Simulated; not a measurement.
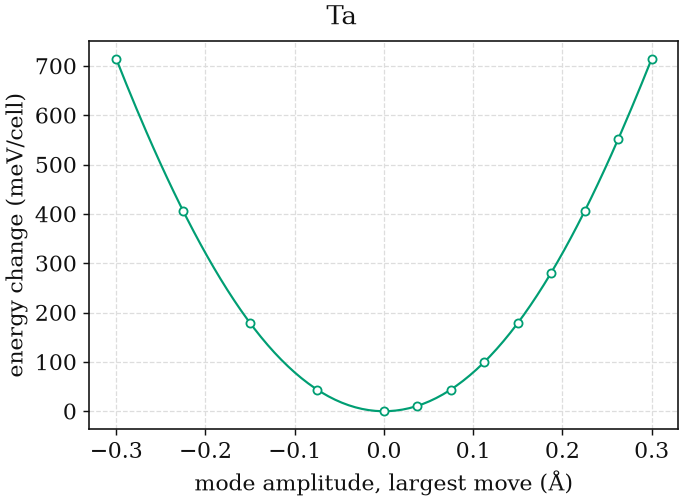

Method: a normal mode of the cell frozen into a crystal at growing amplitude, by plane-wave density functional theory with PAW datasets, free energies less that of the undisturbed cell; scalar-relativistic. Level: PBEsol, no spin polarisation.

```tsv
setting	value
wave cutoff	420 eV
k mesh	16×16×12
occupations	Gaussian
smearing width	0.15 eV
k shift	(0, 0, 0) (mesh steps)
start	as given
```

The given structure:
```yaml
crystal:
  lattice:
    - [0.00000, -2.11000, -2.11000]
    - [0.00000, 2.11000, -2.11000]
    - [4.22000, 0.00000, 0.00000]
  atoms:
    - { symbol: Ta, position: [0.50000, 0.50000, 0.50000] }
    - { symbol: Ta, position: [0.00000, 0.00000, 0.00000] }
```

Displacement pattern for amplitude 1 (x, y, z for each atom, in the order of the cell):
| atom | x | y | z |
| --- | --- | --- | --- |
| Ta1 | 0.00 | 1.00 | 0.00 |
| Ta2 | 0.00 | −1.00 | 0.00 |

Energy change against mode amplitude for Ta, space group Fm-3m (No. 225).

The points at mode amplitude −0.225, −0.075, 0.15 and 0.3 follow from computed ones by symmetry.

The energy rises on both sides of the starting structure, which is therefore the lowest of these points. The energy change is 714.4 meV/cell at mode amplitude −0.3000 Å and 714.4 meV/cell at 0.3000 Å; the lowest computed point is at mode amplitude 0.0000 Å (0.0 meV/cell). The harmonic force constant k (E = k x²/2 near the start) is 15.6 eV/Å². The phonon wavenumber is 108 cm⁻¹.

Keep in mind: reference crystal is not relaxed.

Timing: 9 of the runs behind this (PBEsol single point; inputs of 2 atoms) needed 9 to 13 s of wall time each (median 9.8 s), on 2 threads of Intel Xeon Platinum 8259CL (Skylake/Cascade Lake). Launch command: `dft run input.yaml --threads 2 --pin off --max-ram 5120MiB --backend cpu --events-out ev --progress --plain --runs-dir out`. The hosts were shared, so the times are rough. The program was a development build.
